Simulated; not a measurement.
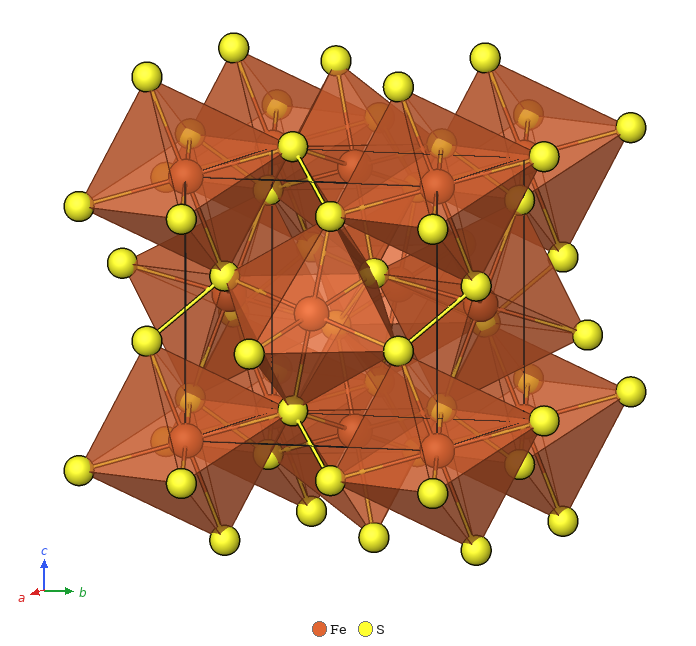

A polyhedral rendering, viewed slightly off an axis. The wireframe shows the conventional unit cell. Some neighbours outside the box are added.

FeS2, pyrite, space group Pa-3 (No. 205), a = 5.403 Å, b = 5.403 Å, c = 5.403 Å, α = 90.00°, β = 90.00°, γ = 90.00°. Its origin is a structure listed in the Materials Project. Earlier steps of the study may have refined or changed the cell and positions. It went into a calculation with the program.

This one geometry was computed with an electronic-structure code (DFT, plane waves, PAW) at six levels of theory: r2SCAN, LDA, PBE, dielectric-dependent PBE0 (fraction 1/eps_inf of PBE), r2SCAN0 and PBE0. It was relaxed beforehand with r2SCAN.

Which level gives the highest pressure at this volume, and what does that say about its equilibrium volume?

Highest: r2SCAN0 (2.5 GPa), which points to the largest equilibrium volume. Lowest, with the smallest volume: LDA (-10.8 GPa). Levels within 0.5 GPa of each other can't be told apart.

How does the band gap change with the level of theory?

LDA: a gap of 0.56 eV, indirect; PBE: a gap of 0.61 eV, indirect; r2SCAN: a gap of 0.91 eV, indirect; dielectric-dependent PBE0 (fraction 1/eps_inf of PBE): a gap of 1.02 eV, indirect; PBE0: a gap of 2.96 eV, direct; r2SCAN0: a gap of 3.26 eV, direct.

Collect the results in a table.

| level | cutoff (eV) | k-mesh of the run's cell | gap (eV) | pressure (GPa) |
| --- | --- | --- | --- | --- |
| r2SCAN | 500 | 6×6×6 | 0.91 | 0.0 |
| LDA | 420 | 6×6×6 | 0.56 | -10.8 |
| PBE | 420 | 6×6×6 | 0.61 | 0.4 |
| dielectric-dependent PBE0 (fraction 1/eps_inf of PBE) | 420 | 4×4×4 | 1.02 | -0.5 |
| r2SCAN0 | 500 | 4×4×4 | 3.26 | 2.5 |
| PBE0 | 420 | 4×4×4 | 2.96 | 0.2 |

Gaps are taken on the k-mesh, the band path or extra points of each run.

Timing: 6 timed runs behind this (inputs of 12 atoms) needed 2.7 s to 2 min of wall time each (median 45 s), on 8 threads of AMD EPYC 7R43 (Zen 3). Of these: LDA single point, 2.7 s; PBE band structure, 4.7 s; r2SCAN single point, 5.1 s; PBE0 single point, 89 s; r2SCAN0 single point, 2 min. Launch command: `dft run input.yaml --threads 8 --pin off --max-ram 12902MiB --backend cpu --events-out ev --progress --plain --runs-dir out`. Each time covers all that its run computed. The hosts were shared, and the program was a development build.
